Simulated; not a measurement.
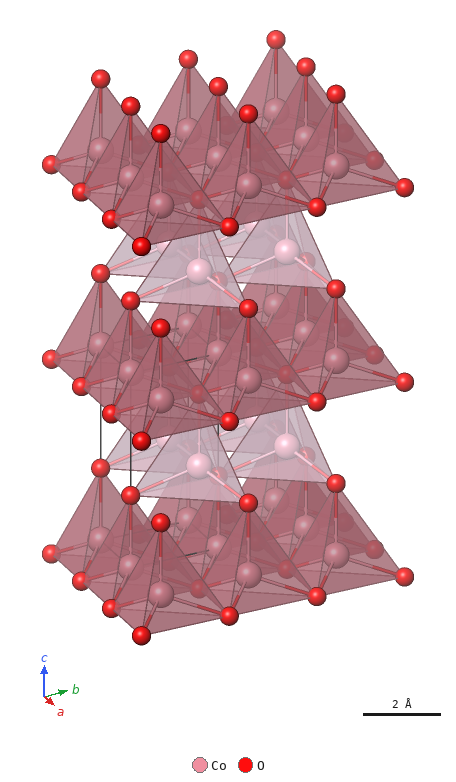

The input geometry (polyhedral view of the cell of the calculation, repeated 2 × 2 × 2, seen slightly off an axis; polyhedra are completed across the faces of the cell). An atom can appear more than once, as a periodic image.

Run report: CoO, geometry relaxation (part 1 of 3)

The run: geometry relaxation of CoO (4 atoms in the cell). Method and program: DFT PBEsol, scalar-relativistic, plane waves, PAW, no spin polarisation.

The structure derives from a Materials Project entry. It belongs to a series of runs on one base structure; here: no spin polarisation.

### Output
```
Engine: dft, x86_64-unknown-linux-gnu
Pseudopotentials: kind: paw
Pseudopotential: Co, paw, valence charge 17, recommended cutoff 420 eV (normal), Co.paw
Pseudopotential: O, paw, valence charge 6, recommended cutoff 420 eV (normal), O.paw
Functional definition: PBEsol
  exchange = pbesol_x
  correlation = pbesol_c
Crystal: 4 atoms, lattice volume = 46.301 Å³
Basis set: ecut = 420 eV, 917 PW (Γ), exchange–correlation on 48×48×72 points (8 copies of the dense FFT grid, shifted against one another)
Bands: 28, of which v1, the nominal top of the filled ones, is band 23 counted from 1 (22 counted from 0)
Symmetry: 6 space group operations
Space group: P3m1 (ITA 156), of the structure as read, at distance tolerance 3.6e-5 Å
k-points: 266 of 2592 (time reversal used)
Non-local potential: Co, projectors of the file, l = 0: 3, l = 1: 2, l = 2: 3, l = 3: 1
Non-local potential: O, projectors of the file, l = 0: 2, l = 1: 2, l = 2: 1
PAW form: soft (Blöchl's): semilocal exchange-correlation on the pseudo side does not see the compensation charge
PAW frozen core: Co, regenerated for the run's functional, and the local potential with it (the file was generated under x = pbe(κ = 0.804, μ = 0.2195149727645171), c = pbe(β = 0.06672455060314922))
PAW frozen core: O, regenerated for the run's functional, and the local potential with it (the file was generated under x = pbe(κ = 0.804, μ = 0.2195149727645171), c = pbe(β = 0.06672455060314922))
PAW one-centre angular grid: Co, 590 points (default); XC on 64 Gauss nodes
PAW one-centre angular grid: O, 110 points (default); XC on 64 Gauss nodes
Initial density: superposition of atomic densities (neutral atoms: chi_scale 0, normalization atom), corrected by the library's trained network
Initial wavefunctions: pseudopotential atomic-orbital guess
Functional: x = pbesol(κ = 0.804, μ = 0.12345679012345678), c = pbesol(β = 0.046)
SCF iter   1: F=—  HF=-11304.202914 eV  |F-HF|=—  |Δ(HF+E_count)|=         —  Δρ=1.97e-2  dr2=9.98e-2  ethr=1.77e-3  ⟨swp⟩=5.2  Hψ=26532  notcnv=0
preconditioner: auto → LDOS  [metal: Δε(μ)=0.002 eV  Ē_g=7.778 eV  σ=0.100 eV  W_gap=0.01  n_scr=22 (ndim 8)  ℏωp=29.9 eV  f_vac=0.033  D(μ)=6.23/eV (n_scr^D=98)  β→1.0]
SCF iter   2: F=—  HF=-11304.205486 eV  |F-HF|=—  |Δ(HF+E_count)|=   2.57e-3  Δρ=2.54e-2  dr2=1.04e-1  ethr=2.17e-4  ⟨swp⟩=2.6  Hψ=16508  notcnv=0  defer=48
SCF iter   3: F=—  HF=-11304.175497 eV  |F-HF|=—  |Δ(HF+E_count)|=   3.00e-2  Δρ=4.46e-3  dr2=6.19e-3  ethr=2.17e-4  ⟨swp⟩=2.9  Hψ=14154  notcnv=0  defer=48
SCF iter   4: F=—  HF=-11304.175133 eV  |F-HF|=—  |Δ(HF+E_count)|=   3.64e-4  Δρ=2.73e-3  dr2=1.25e-3  ethr=1.35e-5  ⟨swp⟩=2.0  Hψ=9290  notcnv=0  defer=48
SCF iter   5: F=—  HF=-11304.174830 eV  |F-HF|=—  |Δ(HF+E_count)|=   3.03e-4  Δρ=8.21e-4  dr2=2.29e-4  ethr=2.71e-6  ⟨swp⟩=2.5  Hψ=11225  notcnv=0  defer=48
SCF iter   6: F=—  HF=-11304.174816 eV  |F-HF|=—  |Δ(HF+E_count)|=   1.39e-5  Δρ=1.55e-4  dr2=7.10e-6  ethr=4.97e-7  ⟨swp⟩=1.9  Hψ=8720  notcnv=0  defer=48
SCF iter   7: F=—  HF=-11304.174884 eV  |F-HF|=—  |Δ(HF+E_count)|=   6.74e-5  Δρ=4.37e-5  dr2=5.55e-7  ethr=1.54e-8  ⟨swp⟩=2.2  Hψ=10879  notcnv=0  defer=48
SCF iter   8: F=—  HF=-11304.174884 eV  |F-HF|=—  |Δ(HF+E_count)|=   3.90e-8  Δρ=2.74e-5  dr2=1.91e-7  ethr=2.17e-10  ⟨swp⟩=10.3  Hψ=55755  notcnv=0
SCF iter   9: F=-11304.174884 eV  HF=-11304.174884 eV  |F-HF|=1.83e-8  |Δ(HF+E_count)|=   9.78e-9  Δρ=1.01e-5  dr2=2.34e-8  ethr=2.17e-10  ⟨swp⟩=7.6  Hψ=43590  notcnv=0
SCF 1 converged in 9 iterations: F = -11304.174884 eV  dr2 = 2.34e-8
  greatest PAW one-centre occupation: 1.001 electrons in one spin orbital (limit 2), on the Co atom at site 0 (counted from 0), in its partial waves of l = 1
relax step   1: F+E_penalty+E_count = -11304.17488374 eV  Δ(F+E_penalty+E_count) = +0.000e0 eV  max|allowed force component| = 8.678e-2 eV/Å  Δτ_max = 0.0000 Å  P = -22.209 GPa  Ω = 46.301 Å³  (9 SCF iters, dr2 threshold 1.00e-7 eV, accepted)
Crystal: 4 atoms, lattice volume = 42.900 Å³
Basis set: ecut = 420 eV, 845 PW (Γ), exchange–correlation on 48×48×72 points (8 copies of the dense FFT grid, shifted against one another)
Initial density: handed on by an earlier stage of this run
Initial wavefunctions: those handed on with the density
iter 1 solved again at ethr=3.34e-5 eV; its pass at ethr=3.10e-3 eV (dr2=1.54e-2 eV) is discarded
SCF iter   1: F=—  HF=-11304.614726 eV  |F-HF|=—  |Δ(HF+E_count)|=         —  Δρ=7.95e-3  dr2=1.47e-2  ethr=3.34e-5  ⟨swp⟩=2.3  Hψ=40879  notcnv=0
preconditioner: auto → LDOS  [metal: Δε(μ)=0.002 eV  Ē_g=8.252 eV  σ=0.100 eV  W_gap=0.01  n_scr=22 (ndim 8)  ℏωp=31.1 eV  f_vac=0.011  D(μ)=5.64/eV (n_scr^D=98)  β→1.0]
SCF iter   2: F=—  HF=-11304.612396 eV  |F-HF|=—  |Δ(HF+E_count)|=   2.33e-3  Δρ=2.77e-3  dr2=2.26e-3  ethr=3.19e-5  ⟨swp⟩=2.9  Hψ=11664  notcnv=0
SCF iter   3: F=—  HF=-11304.612164 eV  |F-HF|=—  |Δ(HF+E_count)|=   2.32e-4  Δρ=1.40e-3  dr2=5.68e-4  ethr=4.90e-6  ⟨swp⟩=2.2  Hψ=9412  notcnv=0
SCF iter   4: F=—  HF=-11304.612125 eV  |F-HF|=—  |Δ(HF+E_count)|=   3.92e-5  Δρ=9.80e-4  dr2=1.31e-4  ethr=1.23e-6  ⟨swp⟩=2.9  Hψ=12853  notcnv=0
SCF iter   5: F=—  HF=-11304.612142 eV  |F-HF|=—  |Δ(HF+E_count)|=   1.72e-5  Δρ=3.75e-4  dr2=2.36e-5  ethr=2.86e-7  ⟨swp⟩=2.1  Hψ=11122  notcnv=0
SCF iter   6: F=—  HF=-11304.612138 eV  |F-HF|=—  |Δ(HF+E_count)|=   3.97e-6  Δρ=1.02e-4  dr2=2.69e-6  ethr=5.13e-8  ⟨swp⟩=1.0  Hψ=7448  notcnv=0
SCF iter   7: F=-11304.612138 eV  HF=-11304.612138 eV  |F-HF|=7.61e-9  |Δ(HF+E_count)|=   2.80e-7  Δρ=1.82e-5  dr2=6.89e-8  ethr=8.70e-10  ⟨swp⟩=7.0  Hψ=52505  notcnv=0
SCF 2 converged in 7 iterations: F = -11304.612138 eV  dr2 = 6.89e-8
[... from here on the iterations of each SCF are left out, up to the last one ...]
relax step   2: F+E_penalty+E_count = -11304.61213787 eV  Δ(F+E_penalty+E_count) = -4.373e-1 eV  max|allowed force component| = 1.577e-1 eV/Å  Δτ_max = 0.0121 Å  P = -13.280 GPa  Ω = 42.900 Å³  energy of the carried Pulay correction = +1.424e-2 eV  (7 SCF iters, dr2 threshold 4.00e-7 eV, accepted)
Crystal: 4 atoms, lattice volume = 38.928 Å³
Basis set: ecut = 420 eV, 737 PW (Γ), exchange–correlation on 48×48×72 points (8 copies of the dense FFT grid, shifted against one another)
preconditioner: auto → Kerker (q_TF=auto, 2.805 Å⁻¹)  [metal: Δε(μ)=0.000 eV  Ē_g=8.854 eV  σ=0.100 eV  W_gap=0.00  n_scr=22 (ndim 8)  ℏωp=32.6 eV  f_vac=0.001  D(μ)=4.74/eV (n_scr^D=66)]
SCF 3 converged in 8 iterations: F = -11304.839179 eV  dr2 = 3.55e-8
relax step   3: F+E_penalty+E_count = -11304.83917865 eV  Δ(F+E_penalty+E_count) = -2.270e-1 eV  max|allowed force component| = 8.958e-2 eV/Å  Δτ_max = 0.0137 Å  P = +3.283 GPa  Ω = 38.928 Å³  energy of the carried Pulay correction = +3.232e-2 eV  (8 SCF iters, dr2 threshold 4.00e-7 eV, accepted)
Crystal: 4 atoms, lattice volume = 39.137 Å³
Basis set: ecut = 420 eV, 749 PW (Γ), exchange–correlation on 48×48×72 points (8 copies of the dense FFT grid, shifted against one another)
preconditioner: auto → Kerker (q_TF=auto, 2.803 Å⁻¹)  [metal: Δε(μ)=0.005 eV  Ē_g=8.794 eV  σ=0.100 eV  W_gap=0.03  n_scr=22 (ndim 8)  ℏωp=32.5 eV  f_vac=0.007  D(μ)=4.89/eV (n_scr^D=68)]
SCF 4 converged in 6 iterations: F = -11304.857703 eV  dr2 = 1.39e-8
relax step   4: F+E_penalty+E_count = -11304.85770265 eV  Δ(F+E_penalty+E_count) = -1.852e-2 eV  max|allowed force component| = 1.026e-1 eV/Å  Δτ_max = 0.0052 Å  P = +1.315 GPa  Ω = 39.137 Å³  energy of the carried Pulay correction = +3.133e-2 eV  (6 SCF iters, dr2 threshold 4.00e-7 eV, accepted)
Crystal: 4 atoms, lattice volume = 38.341 Å³
Basis set: ecut = 420 eV, 775 PW (Γ), exchange–correlation on 48×48×72 points (8 copies of the dense FFT grid, shifted against one another)
preconditioner: auto → Kerker (q_TF=auto, 2.812 Å⁻¹)  [metal: Δε(μ)=0.006 eV  Ē_g=8.822 eV  σ=0.100 eV  W_gap=0.03  n_scr=22 (ndim 8)  ℏωp=32.8 eV  f_vac=0.002  D(μ)=5.31/eV (n_scr^D=80)]
SCF 5 converged in 8 iterations: F = -11304.890268 eV  dr2 = 1.44e-8
relax step   5: F+E_penalty+E_count = -11304.89026845 eV  Δ(F+E_penalty+E_count) = -3.257e-2 eV  max|allowed force component| = 2.041e-1 eV/Å  Δτ_max = 0.0226 Å  P = +2.576 GPa  Ω = 38.341 Å³  energy of the carried Pulay correction = +3.513e-2 eV  (8 SCF iters, dr2 threshold 4.00e-7 eV, accepted)
Crystal: 4 atoms, lattice volume = 37.880 Å³
Basis set: ecut = 420 eV, 757 PW (Γ), exchange–correlation on 48×48×72 points (8 copies of the dense FFT grid, shifted against one another)
preconditioner: auto → Kerker (q_TF=auto, 2.818 Å⁻¹)  [metal: Δε(μ)=0.005 eV  Ē_g=8.676 eV  σ=0.100 eV  W_gap=0.03  n_scr=10 (ndim 8)  ℏωp=33.0 eV  f_vac=0.001  D(μ)=5.78/eV (n_scr^D=92)]
SCF 6 converged in 8 iterations: F = -11304.950529 eV  dr2 = 6.24e-8
relax step   6: F+E_penalty+E_count = -11304.95052897 eV  Δ(F+E_penalty+E_count) = -6.026e-2 eV  max|allowed force component| = 1.430e-1 eV/Å  Δτ_max = 0.0356 Å  P = -2.368 GPa  Ω = 37.880 Å³  energy of the carried Pulay correction = +3.737e-2 eV  (8 SCF iters, dr2 threshold 4.00e-7 eV, accepted)
Crystal: 4 atoms, lattice volume = 36.377 Å³
Basis set: ecut = 420 eV, 735 PW (Γ), exchange–correlation on 48×48×72 points (8 copies of the dense FFT grid, shifted against one another)
preconditioner: auto → Kerker (q_TF=auto, 2.837 Å⁻¹)  [metal: Δε(μ)=0.001 eV  Ē_g=8.601 eV  σ=0.100 eV  W_gap=0.01  n_scr=10 (ndim 8)  ℏωp=33.7 eV  f_vac=0.000  D(μ)=6.12/eV (n_scr^D=100)]
SCF 7 converged in 8 iterations: F = -11304.882159 eV  dr2 = 5.27e-8
relax step   7: F+E_penalty+E_count = -11304.88215927 eV  Δ(F+E_penalty+E_count) = +6.837e-2 eV  max|allowed force component| = 1.509e-1 eV/Å  Δτ_max = 0.0379 Å  P = -4.131 GPa  Ω = 36.377 Å³  energy of the carried Pulay correction = +4.485e-2 eV  (8 SCF iters, dr2 threshold 4.00e-7 eV, rejected (line search))
Crystal: 4 atoms, lattice volume = 37.046 Å³
Basis set: ecut = 420 eV, 733 PW (Γ), exchange–correlation on 48×48×72 points (8 copies of the dense FFT grid, shifted against one another)
preconditioner: auto → Kerker (q_TF=auto, 2.829 Å⁻¹)  [metal: Δε(μ)=0.008 eV  Ē_g=8.816 eV  σ=0.100 eV  W_gap=0.05  n_scr=10 (ndim 8)  ℏωp=33.4 eV  f_vac=0.000  D(μ)=4.97/eV (n_scr^D=68)]
SCF 8 converged in 13 iterations: F = -11304.972420 eV  dr2 = 1.37e-11
relax step   8: F+E_penalty+E_count = -11304.97242036 eV  Δ(F+E_penalty+E_count) = -2.189e-2 eV  max|allowed force component| = 1.354e-1 eV/Å  Δτ_max = 0.0120 Å  P = +0.422 GPa  Ω = 37.046 Å³  energy of the carried Pulay correction = +4.149e-2 eV  (13 SCF iters, accepted)
Crystal: 4 atoms, lattice volume = 36.783 Å³
preconditioner: auto → Kerker (q_TF=auto, 2.832 Å⁻¹)  [metal: Δε(μ)=0.008 eV  Ē_g=8.751 eV  σ=0.100 eV  W_gap=0.05  n_scr=10 (ndim 8)  ℏωp=33.5 eV  f_vac=0.000  D(μ)=5.90/eV (n_scr^D=98)]
SCF 9 converged in 7 iterations: F = -11304.977625 eV  dr2 = 1.30e-7
relax step   9: F+E_penalty+E_count = -11304.97762505 eV  Δ(F+E_penalty+E_count) = -5.205e-3 eV  max|allowed force component| = 4.484e-2 eV/Å  Δτ_max = 0.0140 Å  P = -0.412 GPa  Ω = 36.783 Å³  energy of the carried Pulay correction = +4.280e-2 eV  (7 SCF iters, dr2 threshold 4.00e-7 eV, accepted)
Crystal: 4 atoms, lattice volume = 36.812 Å³
preconditioner: auto → Kerker (q_TF=auto, 2.832 Å⁻¹)  [metal: Δε(μ)=0.005 eV  Ē_g=8.778 eV  σ=0.100 eV  W_gap=0.03  n_scr=10 (ndim 8)  ℏωp=33.5 eV  f_vac=0.000  D(μ)=5.62/eV (n_scr^D=92)]
SCF 10 converged in 6 iterations: F = -11304.977872 eV  dr2 = 4.89e-8
relax step  10: F+E_penalty+E_count = -11304.97787150 eV  Δ(F+E_penalty+E_count) = -2.465e-4 eV  max|allowed force component| = 2.524e-3 eV/Å  Δτ_max = 0.0030 Å  P = -0.002 GPa  Ω = 36.812 Å³  energy of the carried Pulay correction = +4.266e-2 eV  (6 SCF iters, dr2 threshold 4.00e-7 eV, accepted)
Crystal: 4 atoms, lattice volume = 36.796 Å³
preconditioner: auto → Kerker (q_TF=auto, 2.832 Å⁻¹)  [metal: Δε(μ)=0.010 eV  Ē_g=8.777 eV  σ=0.100 eV  W_gap=0.05  n_scr=10 (ndim 8)  ℏωp=33.5 eV  f_vac=0.000  D(μ)=5.64/eV (n_scr^D=92)]
SCF 11 converged in 6 iterations: F = -11304.977959 eV  dr2 = 8.59e-10
relax step  11: F+E_penalty+E_count = -11304.97795883 eV  Δ(F+E_penalty+E_count) = -8.733e-5 eV  max|allowed force component| = 2.202e-3 eV/Å  Δτ_max = 0.0001 Å  P = +0.049 GPa  Ω = 36.796 Å³  energy of the carried Pulay correction = +4.274e-2 eV  (6 SCF iters, dr2 threshold 3.74e-8 eV, accepted)
Crystal: 4 atoms, lattice volume = 36.804 Å³
preconditioner: auto → Kerker (q_TF=auto, 2.832 Å⁻¹)  [metal: Δε(μ)=0.010 eV  Ē_g=8.776 eV  σ=0.100 eV  W_gap=0.05  n_scr=10 (ndim 8)  ℏωp=33.5 eV  f_vac=0.000  D(μ)=5.65/eV (n_scr^D=92)]
SCF 12 converged in 6 iterations: F = -11304.977920 eV  dr2 = 1.20e-10
relax step  12: F+E_penalty+E_count = -11304.97792043 eV  Δ(F+E_penalty+E_count) = +3.840e-5 eV  max|allowed force component| = 9.869e-5 eV/Å  Δτ_max = 0.0000 Å  P = +0.004 GPa  Ω = 36.804 Å³  energy of the carried Pulay correction = +4.270e-2 eV  (6 SCF iters, dr2 threshold 8.84e-9 eV, accepted)
Basis set: ecut = 420 eV, 733 PW (Γ), exchange–correlation on 40×40×80 points (8 copies of the dense FFT grid, shifted against one another)
Initial wavefunctions: pseudopotential atomic-orbital guess (no wavefunctions were taken with the density)
preconditioner: auto → Kerker (q_TF=auto, 2.832 Å⁻¹)  [metal: Δε(μ)=0.010 eV  Ē_g=8.777 eV  σ=0.100 eV  W_gap=0.05  n_scr=10 (ndim 8)  ℏωp=33.5 eV  f_vac=0.000  D(μ)=5.65/eV (n_scr^D=92)]
SCF 13 converged in 9 iterations: F = -11304.997682 eV  dr2 = 3.74e-12
```

The PBEsol cell relaxation behind this (4 atoms in its input) needed 8.8 min of wall time on one thread of Intel Xeon Platinum 8488C (Sapphire Rapids), with a peak memory of 0.57 GiB. Command: `dft run input.yaml --threads 1 --pin off --max-ram 2560MiB --backend cpu --events-out ev --progress --plain --runs-dir out`. The host was shared, so the time is rough. The program was a development build.
